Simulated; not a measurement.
## Run report: C8H, geometry relaxation (part 2 of 3)

C8H (slab, 9 atoms in the cell); DFT PBE+D3(BJ), scalar-relativistic, plane waves, PAW, no spin polarisation; cutoff 420 eV, 12×12×1 k-mesh, Gaussian smearing of 0.1 eV. The structure derives from a Materials Project entry. The input holds or restrains some coordinates. It belongs to a series of runs on one base structure; here: H put at a top C site.

Geometry of the input (Å; fractional positions):
```
2.4655  0.0000  0.0000
-1.2328  2.1341  0.0000
0.0000  0.0000  29.1985
C  0.0833  0.1666  0.2911
C  0.4167  0.8334  0.2911
C  0.5833  0.1666  0.4075
C  0.9167  0.8334  0.4075
C  0.0833  0.1666  0.5240
C  0.4167  0.8334  0.5240
C  0.5833  0.1666  0.6404
C  0.9167  0.8334  0.6404
H  0.5833  0.1666  0.6774
```

## The program's output, continued
```
SCF iter   1: F=—  HF=-2022.580780 eV  |F-HF|=—  |Δ(HF+E_count)|=         —  Δρ=2.52e-3  dr2=6.75e-3  ethr=8.78e-5  p=0.009 e·Å  D=1.09e-2 V/Å  ΔV_dip=-0.32 eV  dr2_dipole=1.55e-4  V_vac-E_F(+/−)=3.97/4.28 eV  ⟨swp⟩=2.0  Hψ=2759  notcnv=0  defer=162
efield: sawtooth ramp at fractional position 0.9642 (handed on by an earlier solve), width 0.0400; the density the first Hamiltonian is built on has a dipole p = 0.009 e·Å; the dipole correction subtracts the counter field D = 1.09e-2 V/Å, which shifts the + side's vacuum level by -0.32 eV against the − side's; the planar-averaged density in the ramp window peaks in size at 1.7e-6 e/Å³
preconditioner: auto → LDOS  [insulator: Δε(μ)=0.143 eV  Ē_g=15.287 eV  σ=0.100 eV  W_gap=0.54  n_scr=18 (ndim 8)  ℏωp=17.2 eV  f_vac=0.515  D(μ)=0.82/eV (n_scr^D=8)  ε∞_Penn≈2.3  β→1.0]
SCF iter   2: F=—  HF=-2022.580085 eV  |F-HF|=—  |Δ(HF+E_count)|=   6.95e-4  Δρ=1.15e-3  dr2=5.55e-3  ethr=2.04e-5  p=0.009 e·Å  D=1.06e-2 V/Å  ΔV_dip=-0.31 eV  dr2_dipole=3.00e-4  V_vac-E_F(+/−)=3.97/4.28 eV  ⟨swp⟩=2.0  Hψ=2141  notcnv=0  defer=161
SCF iter   3: F=—  HF=-2022.578807 eV  |F-HF|=—  |Δ(HF+E_count)|=   1.28e-3  Δρ=2.35e-4  dr2=3.06e-4  ethr=1.68e-5  p=0.009 e·Å  D=1.06e-2 V/Å  ΔV_dip=-0.31 eV  dr2_dipole=6.28e-6  V_vac-E_F(+/−)=3.97/4.28 eV  ⟨swp⟩=2.0  Hψ=1384  notcnv=0  defer=161
SCF iter   4: F=—  HF=-2022.578757 eV  |F-HF|=—  |Δ(HF+E_count)|=   4.98e-5  Δρ=1.12e-4  dr2=4.91e-5  ethr=9.27e-7  p=0.009 e·Å  D=1.10e-2 V/Å  ΔV_dip=-0.32 eV  dr2_dipole=1.44e-6  V_vac-E_F(+/−)=3.97/4.29 eV  ⟨swp⟩=2.2  Hψ=1370  notcnv=0  defer=161
SCF iter   5: F=—  HF=-2022.578686 eV  |F-HF|=—  |Δ(HF+E_count)|=   7.03e-5  Δρ=3.66e-5  dr2=3.00e-6  ethr=1.49e-7  p=0.009 e·Å  D=1.09e-2 V/Å  ΔV_dip=-0.32 eV  dr2_dipole=3.07e-8  V_vac-E_F(+/−)=3.97/4.28 eV  ⟨swp⟩=2.3  Hψ=1337  notcnv=0  defer=161
SCF iter   6: F=—  HF=-2022.578686 eV  |F-HF|=—  |Δ(HF+E_count)|=   3.20e-8  Δρ=1.38e-5  dr2=3.08e-7  ethr=9.10e-9  p=0.009 e·Å  D=1.09e-2 V/Å  ΔV_dip=-0.32 eV  dr2_dipole=3.69e-10  V_vac-E_F(+/−)=3.97/4.28 eV  ⟨swp⟩=2.0  Hψ=1418  notcnv=0  defer=161
iter 7 did not close the SCF: its close was put off until two iterations running show no level that it waits for move by more than its bar (scf_convergence_deferred on its scf_iter line)
SCF iter   7: F=-2022.578687 eV  HF=-2022.578687 eV  |F-HF|=1.25e-7  |Δ(HF+E_count)|=   4.10e-7  Δρ=5.33e-6  dr2=3.95e-8  ethr=3.03e-10  p=0.009 e·Å  D=1.09e-2 V/Å  ΔV_dip=-0.32 eV  dr2_dipole=9.88e-10  V_vac-E_F(+/−)=3.97/4.28 eV  ⟨swp⟩=16.8  Hψ=9361  notcnv=0
iter 8 did not close the SCF: its close was put off until two iterations running show no level that it waits for move by more than its bar (scf_convergence_deferred on its scf_iter line)
SCF iter   8: F=-2022.578687 eV  HF=-2022.578687 eV  |F-HF|=2.15e-8  |Δ(HF+E_count)|=   1.18e-7  Δρ=2.72e-6  dr2=1.08e-8  ethr=1.20e-10  p=0.009 e·Å  D=1.09e-2 V/Å  ΔV_dip=-0.32 eV  dr2_dipole=3.89e-10  V_vac-E_F(+/−)=3.97/4.28 eV  ⟨swp⟩=9.9  Hψ=7717  notcnv=0
SCF iter   9: F=-2022.578687 eV  HF=-2022.578687 eV  |F-HF|=6.12e-10  |Δ(HF+E_count)|=   2.58e-8  Δρ=6.48e-7  dr2=1.16e-9  ethr=3.26e-11  p=0.009 e·Å  D=1.09e-2 V/Å  ΔV_dip=-0.32 eV  dr2_dipole=2.61e-10  V_vac-E_F(+/−)=3.97/4.28 eV  ⟨swp⟩=9.0  Hψ=7261  notcnv=0
SCF 15 converged in 9 iterations: F = -2022.578687 eV  dr2 = 1.16e-9
relax step  15: F+E_penalty+E_count = -2022.57868696 eV  Δ(F+E_penalty+E_count) = -6.775e-5 eV  max|allowed force component| = 1.338e-2 eV/Å  Δτ_max = 0.0165 Å  (9 SCF iters, accepted)
```

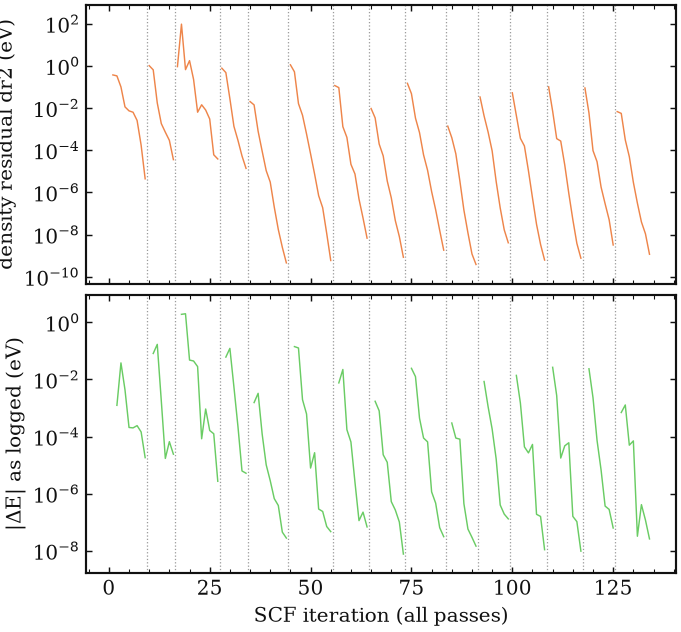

Fig. 1: Convergence of the self-consistent field: density residual dr2 and size of the energy change against the SCF iteration. The dotted lines part the SCF passes of the relaxation: geometry steps, rejected trials and re-solves on a re-selected basis. The 15 passes take 7 to 11 iterations each, 134 in all.

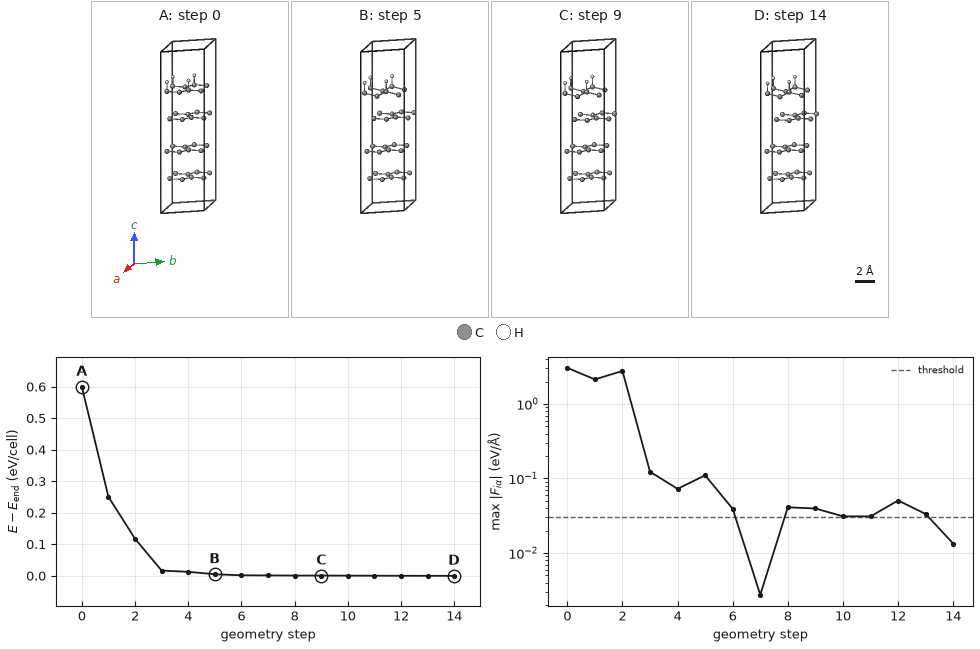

Fig. 2: Frames of the restrained relaxation (ball-and-stick view of the 2 × 2 repeat of the cell, with the vacuum cut short, seen slightly off an axis) above the curves, on which the letters mark them (the first geometry is step 0 here and step 1 in the log).

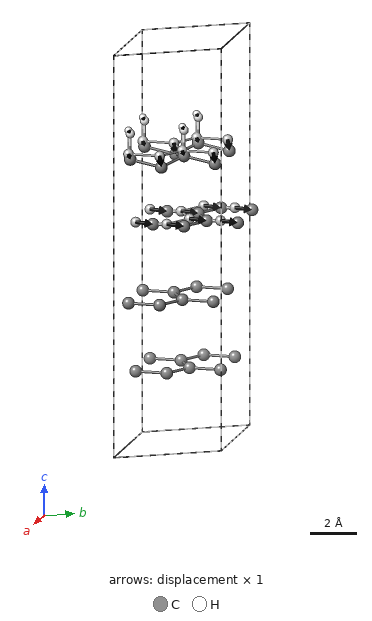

Fig. 3: Start (faint) and end (solid) with the displacements as black arrows, at true length (ball-and-stick view of the 2 × 2 repeat of the cell, with the vacuum cut short, seen slightly off an axis). Over 14 geometry steps the energy falls by 0.600 eV per cell of the calculation. Largest force component: 3.1 eV/Å at the start, 0.013 eV/Å at the end. The largest moves, 0.79 Å, are those of C5 and C6. Largest moves by element: C 0.79 Å, H 0.17 Å. The lattice vectors keep their values. Among the contacts that change: C7–H9 1.080 → 1.174 Å, C7–C8 1.423 → 1.448 Å. Among the angles that change: C8–C7–H9 90.0° → 100.6°, C8–C7–C8 120.0° → 116.7°. (Atoms are counted from 1 in the order of the input.)

```
WARN: The output density's exchange-correlation potential varies sharply where the density is thin. Do not read a vacuum level from v_tot or v_xc, or from such a field of the output density. On a cell that repeats whose density bears no net charge and no dipole along the vacuum's axis use v_es (v_loc + v_h of the components); under efield.dipole_correction with no amplitude use v_es + v_field, which holds any external_charges[].barrier, or the levels of the report's work_function block, which leave it out; under a non-zero efield.amplitude the vacuum is tilted and has no level; on a cell that repeats and bears such a dipole with no correction it is tilted too, and efield.dipole_correction with no amplitude gives each side of its ramp a level where efield: is served; in a cell that repeats whose density bears a net charge (total_charge, or a fill off its count) it is curved and has none; of a slab under crystal.periodic whose density bears no net charge use v_es, which has a level on each side, short of where the two are joined; of another it falls or rises all the way out and has none; of a slab beside external_charges read slab_vacuum_level instead, which it has where they leave it neutral. The grid or the basis barely resolves most such structure, and the values can differ between equally converged runs; as a rule a tighter scf.convergence.dr2_threshold does not remove it. Where the density itself ripples (under the LDA too) a higher basis.ecutwfc lessens it. The files hold the spikes' plane waves up to the density's cutoff. Files: v_tot_of_output_density and the like, and their columns of v_z.tsv (output.write_potential); v_xc_of_output_density and the like, and their columns of v_comp_z.tsv (output.write_potential_components). Measured: with its Gaussian average of σ = 0.25 Å subtracted twice, the exchange-correlation potential is over 0.1 eV at 25 of the grid points where the equally averaged density (valence and model cores) is under 1e-3 e/Å³, and 0.223 eV at the most among them, at an averaged density of 7.4e-8 e/Å³. The input density's (outcome.potential() and, of a run that writes arrays, v_tot and v_xc) is over 0.1 eV, so measured, at 2 points of its own thin density, 0.123 eV at the most. See output.write_potential in the manual, Limitations
SCF converged after 9 iterations
Free energy (F): -2022.578687 eV
Harris-Foulkes:  -2022.578687 eV  (|F-HF|=6.12e-10)
Internal energy: -2022.574484 eV  (E = F + TS)
E sigma→0 (E₀):  -2022.576585 eV
Entropy (-TS):   -0.004203 eV (-0.467 meV/atom)
Fermi energy:    1.171935 eV
Dipole field:    D = 0.010915 V/Å  (p = 0.009268 e·Å, saw-weighted, corrected)
Work function:   Φ+ = 3.9663 eV   Φ− = 4.2850 eV
Levels:          The Fermi level and band energies are counted from a zero that moves with the ramp; work functions are not
--- Per-component energies (eV) ---
  E_band       = -261.841730
  E_kinetic    = 744.297050
  E_local      = -28872.692712  (includes V_loc(G=0)·N_el)
  E_nonlocal   = 220.108857
  E_hartree    = 14094.755549
  E_xc         = -393.710978
  E_vxc        = -488.095049  (∫ρ·V_xc dr)
  E_paw        = -795.322813  (= ΣΔE_a)
  E_vpaw       = -55.134502  (= ΣTr[D̂ρ^β])
  E_aug_tail   = -0.001130  (compensation charges beyond the density's cutoff)
  E_efield     = 0.000051  (sawtooth field / dipole correction)
  E_vefield    = 0.165430  (∫n·V_field dr)
  E_ewald      = 12981.168224
  E_disp       = -1.176581  (pairwise vdW)
  E_smearing   = -0.004203  (= −TS)
  E_closure    = -0.000000  (closes the sum)
  Σ components = -2022.578687   (vs F -2022.578687, Δ=0.00e0)
--- Forces (eV/Å), atoms counted from 1 ---
  atom   1  C      0.00000000    -0.00489569     0.00331088
  atom   2  C      0.00000000     0.00225313    -0.00097225
  atom   3  C      0.00000000     0.00912993     0.01502395
  atom   4  C      0.00000000    -0.00626885    -0.01728259
  atom   5  C      0.00000000    -0.00880960     0.00145857
  atom   6  C      0.00000000     0.00881985    -0.00437024
  atom   7  C      0.00000000     0.01338000     0.00713705
  atom   8  C      0.00000000    -0.01311690    -0.00119657
  atom   9  H      0.00000000    -0.00049519    -0.00308120
  max |Σ_I F_I| component: 2.76e-5 eV/Å
--- Band table (eV; the first three rows and the last of 43) ---
  k-point 0: bands = ["-19.0810", "-18.4040", "-18.2999", "-18.1866", "-9.2772", "-7.0157", "-6.3704", "-5.6813", "-1.8518", "-1.8432", "-1.8092", "-1.8033", "-1.7758", "-1.7741", "-1.7062", "-1.6927", "0.3791", "4.4977", "4.7554", "5.4970", "6.0225", "6.7733", "7.0775", "8.4500", "8.8609", "8.9647"]
  k-point 1: bands = ["-18.9126", "-18.2389", "-18.1358", "-18.0234", "-9.1037", "-6.8170", "-6.1765", "-5.4915", "-2.4959", "-2.4580", "-2.4458", "-2.4106", "-2.1918", "-2.1496", "-2.1175", "-2.0488", "0.5703", "4.6793", "4.9770", "5.7049", "6.2281", "6.9529", "7.2697", "8.5330", "9.0276", "9.1057"]
  k-point 2: bands = ["-18.4094", "-17.7456", "-17.6453", "-17.5357", "-8.5975", "-6.2259", "-5.6016", "-4.9312", "-4.2097", "-4.1389", "-4.0968", "-4.0516", "-2.9880", "-2.9467", "-2.9168", "-2.8476", "1.0335", "5.1420", "5.6410", "6.3025", "6.8394", "7.4252", "7.8523", "8.7073", "9.3039", "9.4538"]
  k-point 42: bands = ["-14.7091", "-14.0974", "-14.0194", "-13.9305", "-9.8313", "-9.3630", "-9.2930", "-9.2636", "-7.8354", "-7.7856", "-7.7265", "-7.6917", "-5.2245", "-1.9999", "-1.5417", "-1.0363", "1.2414", "3.7261", "4.0232", "4.3241", "7.3311", "10.3358", "10.6003", "11.0604", "11.4036", "11.8030"]
--- Relaxed structure (15 steps of the walk, 15 accepted, 0 SCFs on fresh bases) ---
  F+E_penalty+E_count = -2022.57868696 eV   max|allowed force component| = 1.338e-2 eV/Å
  atoms:
    - { symbol: C, position: [0.08331017935000001, 0.16662035869999997, 0.29111067469999996] }
    - { symbol: C, position: [0.41668982064999993, 0.8333796412999999, 0.29111067469999996] }
    - { symbol: C, position: [0.58331017935, 0.16662035869999997, 0.40753895739999996] }
    - { symbol: C, position: [0.9166898206499999, 0.8333796412999999, 0.40753895739999996] }
    - { symbol: C, position: [0.2678890141978296, 0.5357780283956592, 0.5224523439937281] }
    - { symbol: C, position: [0.6012128803043653, 1.2024257606087305, 0.5223533664358272] }
    - { symbol: C, position: [0.6014589120635527, 0.2029178241271055, 0.6321461171248054] }
    - { symbol: C, position: [0.934886074678718, 0.8697721493574359, 0.6230015058075514] }
    - { symbol: H, position: [0.6014942370057651, 0.20298847401153028, 0.6723643866886899] }
```

## Trajectory as extended XYZ (Å, eV, eV/Å), 15 frames, from step=1 to step=15
```
9
Lattice="2.4655 0.0000 0.0000 -1.2328 2.1341 0.0000 0.0000 0.0000 29.1985" Properties=species:S:1:pos:R:3:forces:R:3 step=1 energy=-2021.97893
C     0.0000    0.3556    8.5000    0.0000  -0.0200   0.0007
C     0.0000    1.7786    8.5000    0.0000   0.0201   0.0008
C     1.2328    0.3556   11.8995    0.0000   0.0135   0.0012
C     1.2328    1.7786   11.8995    0.0000  -0.0135   0.0013
C     0.0000    0.3556   15.2990    0.0000   0.0471   0.0277
C     0.0000    1.7786   15.2990    0.0000  -0.0336   0.0139
C     1.2328    0.3556   18.6985    0.0000  -0.0029   0.1665
C     1.2328    1.7786   18.6985    0.0000  -0.0029  -3.0529
H     1.2328    0.3556   19.7785    0.0000  -0.0079   2.8418
9
Lattice="2.4655 0.0000 0.0000 -1.2328 2.1341 0.0000 0.0000 0.0000 29.1985" Properties=species:S:1:pos:R:3:forces:R:3 step=2 energy=-2022.32813
C     0.0000    0.3556    8.5000    0.0000   0.0029   0.0021
C     0.0000    1.7786    8.5000    0.0000  -0.0030   0.0019
C     1.2328    0.3556   11.8995    0.0000   0.0043   0.0201
C     1.2328    1.7786   11.8995    0.0000  -0.0047   0.0176
C     0.0000    0.4047   15.4498    0.0000   0.0806  -0.0226
C     0.0000    1.8274   15.4493    0.0000  -0.0459  -0.0587
C     1.2328    0.3227   18.6074    0.0000   0.0013   0.8233
C     1.2328    1.7457   18.5104    0.0000  -0.0244  -2.1373
H     1.2328    0.3225   19.7347    0.0000  -0.0109   1.3605
```

Run time: the PBE+D3(BJ) relaxation behind this (9 atoms in its input) took 6 min (wall time) on 2 threads of Intel Xeon at 2.5 GHz (Skylake/Cascade Lake), with a peak memory of 0.5 GiB. The command was `dft run input.yaml --threads 2 --pin off --max-ram 5120MiB --backend cpu --events-out ev --progress --plain --runs-dir out`. The host was shared, so the time is rough. The program was a development build.
